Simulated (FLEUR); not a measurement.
# A series of single points on Ho

System: Ho (Im-3m, 1 atom in the cell).
Method: Kohn-Sham DFT of a periodic cell, PBE, all-electron, spin-polarised (FLEUR MaX-R8.1 (later development tree)).

The 7 runs differ only in the geometry, by an even scaling of the cell at fixed fractional positions. The structure derives from a Materials Project entry.

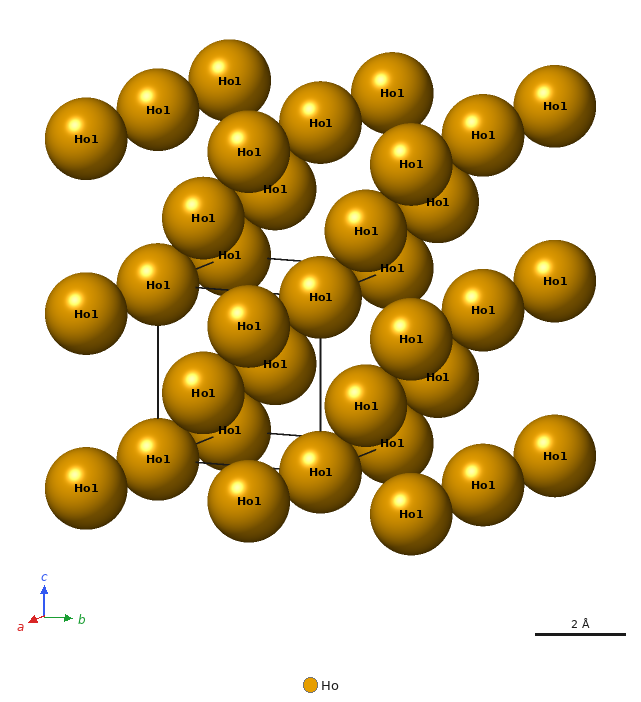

Figure 1. The structure of run 4 (spheres-only view of the cell 2 times as large as that of the calculation, set on its symmetry axes, repeated 2 × 2 × 2, seen slightly off an axis; atoms are numbered from 1 in the order of the input).

### Input of run 4
```
<?xml version="1.0" encoding="UTF-8" standalone="no"?>
<fleurInput fleurInputVersion="0.39">
   <comment>
      Ho                                                                                                  
   </comment>
   <calculationSetup>
      <cutoffs Kmax="4.1" Gmax="12.7" GmaxXC="12.7" numbands="0"/>
      <scfLoop itmax="60" minDistance="0.00001" maxIterBroyd="15" imix="Anderson" alpha="0.05" precondParam="0.0" spinf="2.0" sdNocoIR="T"/>
      <coreElectrons ctail="T" frcor="F" kcrel="0" coretail_lmax="0"/>
      <xcFunctional name="pbe" relativisticCorrections="F"/>
      <magnetism jspins="2"/>
      <soc l_soc="F" theta="0.0" phi="0.0" spav="F"/>
      <expertModes spex="0" secvar="F"/>
      <geometryOptimization l_f="T" forcealpha="1.0" forcemix="BFGS" epsdisp="0.0005" epsforce="0.0002"/>
      <ldaU l_linMix="F" mixParam="0.05" spinf="1.0"/>
   </calculationSetup>
   <cell>
      <bzIntegration valenceElectrons="21.0" mode="hist" fermiSmearingEnergy="0.00183747">
         <kPointListSelection listName="default-1"/>
         <!-- k-points included here -->
         <xi:include xmlns:xi="http://www.w3.org/2001/XInclude" href="kpts.xml"> </xi:include>
      </bzIntegration>
      <!-- symmetry operations included here -->
      <xi:include xmlns:xi="http://www.w3.org/2001/XInclude" href="sym.xml"> </xi:include>
      <bulkLattice scale="1.0">
         <bravaisMatrix>
            <row-1>   -3.7615329348295083     3.7615329348295083     3.7615329348295083</row-1>
            <row-2>    3.7615329348295083    -3.7615329348295083     3.7615329348295083</row-2>
            <row-3>    3.7615329348295083     3.7615329348295083    -3.7615329348295083</row-3>
         </bravaisMatrix>
      </bulkLattice>
   </cell>
   <atomSpecies>
      <species name="Holmium (H4.000" element="Ho" atomicNumber="67">
         <mtSphere radius="2.66" gridPoints="879" logIncrement="0.015"/>
         <atomicCutoffs lmax="11" lnonsphr="8"/>
         <electronConfig flipSpins="F">
            <coreConfig>(1s1/2) (2s1/2) (2p1/2) (2p3/2) (3s1/2) (3p1/2) (3p3/2) (4s1/2) (3d3/2) (3d5/2) (4p1/2) (4p3/2) (4d3/2) (4d5/2)</coreConfig>
            <valenceConfig>(5s1/2) (5p1/2) (5p3/2) (6s1/2) (4f5/2) (4f7/2)</valenceConfig>
            <stateOccupation state="(4f5/2)" spinUp="3.0" spinDown="1.7142857142857"/>
            <stateOccupation state="(4f7/2)" spinUp="4.0" spinDown="2.2857142857143"/>
         </electronConfig>
         <energyParameters s="6" p="5" d="5" f="4"/>
         <lo type="SCLO" l="0" n="5" eDeriv="0"/>
         <lo type="HELO" l="1" n="6" eDeriv="0"/>
         <lo type="HELO" l="1" n="6" eDeriv="1"/>
         <lo type="SCLO" l="2" n="5" eDeriv="2"/>
         <lo type="SCLO" l="3" n="4" eDeriv="2"/>
      </species>
   </atomSpecies>
   <atomGroups>
      <atomGroup species="Holmium (H4.000">
         <relPos label="                   1">.0000000000 .0000000000 .0000000000</relPos>
         <force calculate="T" relaxXYZ="TTT"/>
      </atomGroup>
   </atomGroups>
   <output dos="F" band="F" slice="F">
      <checks vchk="F" cdinf="F"/>
      <bandDOS minEnergy="-.5*Htr" maxEnergy="0.5*Htr" sigma="0.015" storeEVData="T"/>
      <vacuumDOS vacdos="F" integ="F" star="F" nstars="0" locx1="0.0" locy1="0.0" locx2="0.0" locy2="0.0" nstm="0" tworkf="0.0"/>
      <unfoldingBand unfoldBand="F" supercellX="1" supercellY="1" supercellZ="1"/>
      <plotting iplot="0" polar="F">
         <plot TwoD="T" vec1="  1.0  0.0  0.0" vec2="  0.0  1.0  0.0" vec3="  0.0  0.0  1.0" zero="  0.0  0.0  0.0" file="plot"/>
      </plotting>
      <chargeDensitySlicing numkpt="0" minEigenval="0.0" maxEigenval="0.0" nnne="0" pallst="F"/>
      <specialOutput eonly="F"/>
      <moessbauerParams electricFieldGradient="T" isomerShift="T" coreHyperfine="T" valenceHyperfine="T"/>
      <magneticCircularDichroism mcd="F" energyLo="-10.0" energyUp="0.0"/>
   </output>
  <!-- We include the file relax.xml here to enable relaxations (see documentation) -->
  <xi:include xmlns:xi="http://www.w3.org/2001/XInclude" href="relax.xml"> <xi:fallback/> </xi:include>
</fleurInput>
```

Command:
```bash
inpgen -f crystal.txt -profile fastHighL; fleur_MPI
```

Lattice vectors (Å) and fractional positions of run 4:
```
  -1.990518    1.990518    1.990518
   1.990518   -1.990518    1.990518
   1.990518    1.990518   -1.990518
Ho  0.000000  0.000000  0.000000
```

Run 2 has the same physical settings and fractional positions; its lattice vectors (Å) are:
```
  -1.963615    1.963615    1.963615
   1.963615   -1.963615    1.963615
   1.963615    1.963615   -1.963615
```

### Results, with one run withheld

```tsv
run	volume per atom (Å³)	free energy per atom, from the lowest run given (meV)
1	29.654	18.00
2	30.285	?
3	30.916	4.51
4	31.547	1.18
5	32.178	0.00
6	32.809	0.74
7	33.440	3.17
```

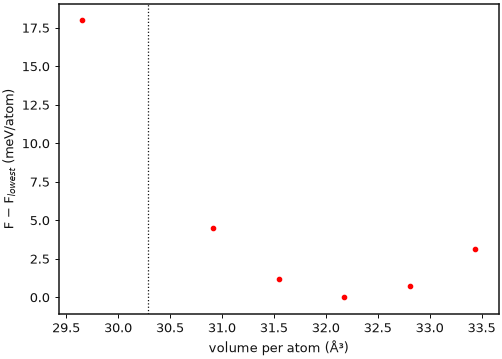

Figure 2. Free energy per atom of the runs given; the dotted line marks run 2.

Estimate the energy of run 2 from the others.

A cubic polynomial in V^(−2/3) (the Birch–Murnaghan form), fitted to the 6 runs given, misses them by at most 0.03 meV per atom. With x = V^(−2/3) − 0.09980 Å⁻², it reads F = 0.68563 + 1251.5 x + 5.631e+05 x² − 2.2625e+06 x³ (meV per atom). At run 2 it gives 10.02 meV per atom, and the run itself gives 9.96. The fit has its minimum at 32.252 Å³ per atom, where V d²F/dV² gives 24.5 GPa: the bulk modulus at this level, since symmetry fixes the shape and the positions.

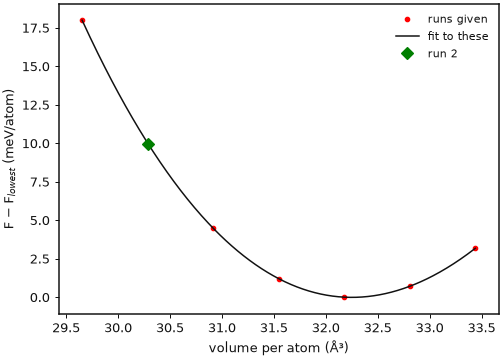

Figure 3. The fit and the withheld run.

### Output (run 2)
```
Welcome to FLEUR        (www.flapw.de)
      MaX-Release 8.1          (www.max-centre.eu)

 ========== k-point set info ==========
 Selected k-point list: default-1
 k-point list type: mesh
 9 x 9 x 9
 Number of k points: 35

 ------------Calculation Setup---------------------------
 Number of MPI-tasks      :            1
 Number of PE/node        :            1
 Number of OMP-threads    :            1
 Most efficient MPI parallelization for:
           1           5           7          35
 Additional eigenvalue parallelization possible
 Number of basis functions:          279
 Approximate size of matrices (H+S) per k-point:         0.001 GB
 --------------------------------------------------------

 Iteration:     1   Distance:     118.07344941 me/bohr^3

 Iteration:     2   Distance:      12.15271884 me/bohr^3

 Iteration:     3   Distance:      13.20423470 me/bohr^3

 Iteration:     4   Distance:      10.36072813 me/bohr^3

 Iteration:     5   Distance:       4.98066316 me/bohr^3

 Iteration:     6   Distance:       9.84147247 me/bohr^3

 Iteration:     7   Distance:      11.52943973 me/bohr^3

 Iteration:     8   Distance:       5.22246203 me/bohr^3

 Iteration:     9   Distance:       4.26861201 me/bohr^3

 Iteration:    10   Distance:       4.67111701 me/bohr^3

 Iteration:    11   Distance:       1.02291615 me/bohr^3

 Iteration:    12   Distance:       0.56648523 me/bohr^3

 Iteration:    13   Distance:       0.71052081 me/bohr^3

 Iteration:    14   Distance:       0.25118229 me/bohr^3

 Iteration:    15   Distance:       0.21121322 me/bohr^3

 Iteration:    16   Distance:       0.15928514 me/bohr^3

 Iteration:    17   Distance:       0.17251733 me/bohr^3

 Iteration:    18   Distance:       0.05652728 me/bohr^3

 Iteration:    19   Distance:       0.00889606 me/bohr^3

 Iteration:    20   Distance:       0.00783977 me/bohr^3

 Iteration:    21   Distance:       0.00104081 me/bohr^3

 Iteration:    22   Distance:       0.00092772 me/bohr^3

 Iteration:    23   Distance:       0.00038741 me/bohr^3

 Iteration:    24   Distance:       0.00024113 me/bohr^3

 Iteration:    25   Distance:       0.00027371 me/bohr^3

 Iteration:    26   Distance:       0.00006985 me/bohr^3

 Iteration:    27   Distance:       0.00001878 me/bohr^3

 Iteration:    28   Distance:       0.00002013 me/bohr^3

 Iteration:    29   Distance:       0.00000462 me/bohr^3

 ********************************************************************
 Run finished successfully
 Stop message:
   all done
 ********************************************************************
```

Wall times: PBE equation of state (6 runs), 26 to 34 s each; PBE single point, 66 s. They ran on one thread of AMD EPYC 9R45 (Zen 5). The times give a sense of scale, and aren't a controlled comparison. The hosts were shared, so the times are rough.
